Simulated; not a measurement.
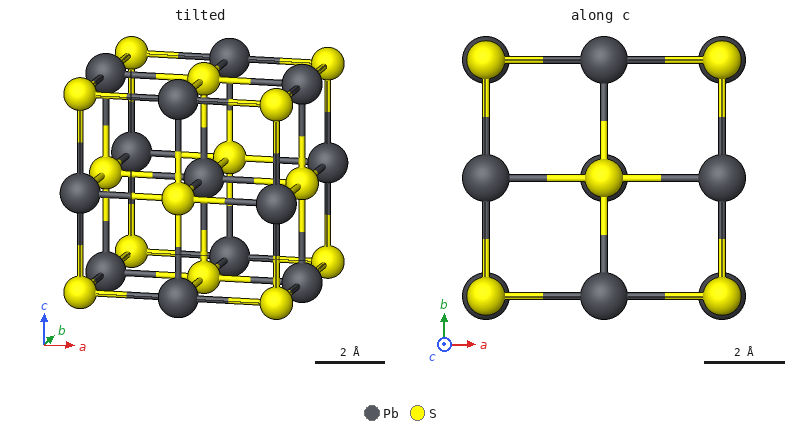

We look at a ball-and-stick model of the crystal slightly off an axis and along the c axis. The conventional unit cell is outlined; an atom on or near a face, edge or corner is repeated at each equivalent position.

PbS, rock salt (NaCl type), space group Fm-3m (No. 225), a = 5.935 Å, b = 5.935 Å, c = 5.935 Å, α = 90.00°, β = 90.00°, γ = 90.00°. Starting structure: a structure as deposited in the Crystallography Open Database. Earlier steps of the study may have refined or changed the cell and positions. The program was used for an electronic-structure calculation on it.

This one geometry was computed with an electronic-structure code (DFT, plane waves, PAW) at four levels of theory: PBE+D3(BJ), r2SCAN, PBE+D3(BJ) with spin-orbit coupling and LDA.

### Which level gives the highest pressure at this volume, and what does that say about its equilibrium volume?

Highest: r2SCAN (1.2 GPa), which points to the largest equilibrium volume. Lowest, with the smallest volume: LDA (-2.7 GPa). Levels within 0.5 GPa of each other can't be told apart.

### How does the band gap change with the level of theory?

PBE+D3(BJ) with spin-orbit coupling: a gap of 0.08 eV, direct; LDA: a gap of 0.24 eV, direct; PBE+D3(BJ): a gap of 0.36 eV, direct; r2SCAN: a gap of 0.62 eV, direct.

### Collect the results in a table.

| level | cutoff (eV) | k-mesh of the run's cell | gap (eV) | pressure (GPa) |
| --- | --- | --- | --- | --- |
| PBE+D3(BJ) | 420 | 8×8×6 | 0.36 | 0.0 |
| r2SCAN | 500 | 8×8×6 | 0.62 | 1.2 |
| PBE+D3(BJ) with spin-orbit coupling | 420 | 8×8×6 | 0.08 | -0.5 |
| LDA | 420 | 8×8×6 | 0.24 | -2.7 |

Gaps are taken on the k-mesh, the band path or extra points of each run.

Wall times with 4 atoms in the input: PBE+D3(BJ) single point, 63 s; LDA single point, 68 s; r2SCAN single point, 92 s; PBE+D3(BJ) single point with spin-orbit coupling, 2.5 min. They ran on one thread of Arm Neoverse V1. Launch command: `dft run input.yaml --threads 1 --pin off --max-ram 2560MiB --backend cpu --events-out ev --progress --plain --runs-dir out`. Each time covers all that its run computed. The hosts were shared, so the times are rough. The program was a development build.
